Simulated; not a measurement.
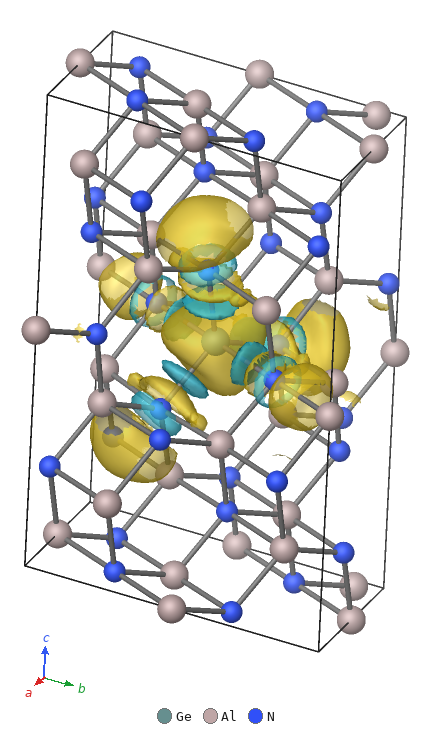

The picture shows: Ge on an aluminium site in AlN (48-site supercell, charge +1 at the neutral defect's positions). Change of density from the neutral defect, for each electron removed, positive where density is lost: yellow surfaces at +0.008 and cyan ones at −0.008 1/Å³, in the supercell (defect at the centre) seen slightly off an axis (the regions close to the nuclei are left out). Cores are masked to 0.8 Å (Ge), 0.8 Å (Al) and 0.6 Å (N).

Host space group P6_3/mmc; k mesh 2×2×2, Gaussian smearing of 0.05 eV; spin-polarised; the charge is compensated by a uniform background, with no correction for the cell's size. The host cell comes from a database of computed structures, not from a measurement. Periodic copies of the defect are only 7.1 Å apart, so its states may overlap. The defect started at one place with small seeded moments; other sites and spin states weren't tried.

Level of theory: DFT PBE, scalar-relativistic, plane waves, PAW.

In a PAW calculation such maps are meaningful between the atoms, not at the nuclei.

Where does the charge come from or go?

Answer. The map is the change of the whole density, so it holds the host's screening as well as the carrier: about 30 % of it stands above the even share that like atoms far from the site hold, and about 45 % lies on the six atoms within 2.2 Å of the site, out of 48. The largest shares are on the Ge atom at the site (15 %) and three N atoms 2.0 Å from the site (25 % together).
Shares are sums over atomic cells sized by the Bader volumes.
The moment goes from 0.8 to 0.0 μB; a value that isn't whole means levels partly filled under the smearing.
The neutral cell has no gap at its Fermi level: its highest electrons sit in a partly filled band, so moments needn't be whole; PBE's narrow gaps, its spreading of carriers and the small cell can add to this.

Time and hardware: 4 timed runs behind this (inputs of 48 atoms) needed 2.4 s to 2.4 min of wall time each, on 4 threads of AMD EPYC 9R45 (Zen 5). Launch command: `dft run input.yaml --threads 4 --pin off --max-ram 10240MiB --backend cpu --events-out ev --progress --plain --runs-dir out`. The machines were shared with other jobs. The program was a development build.
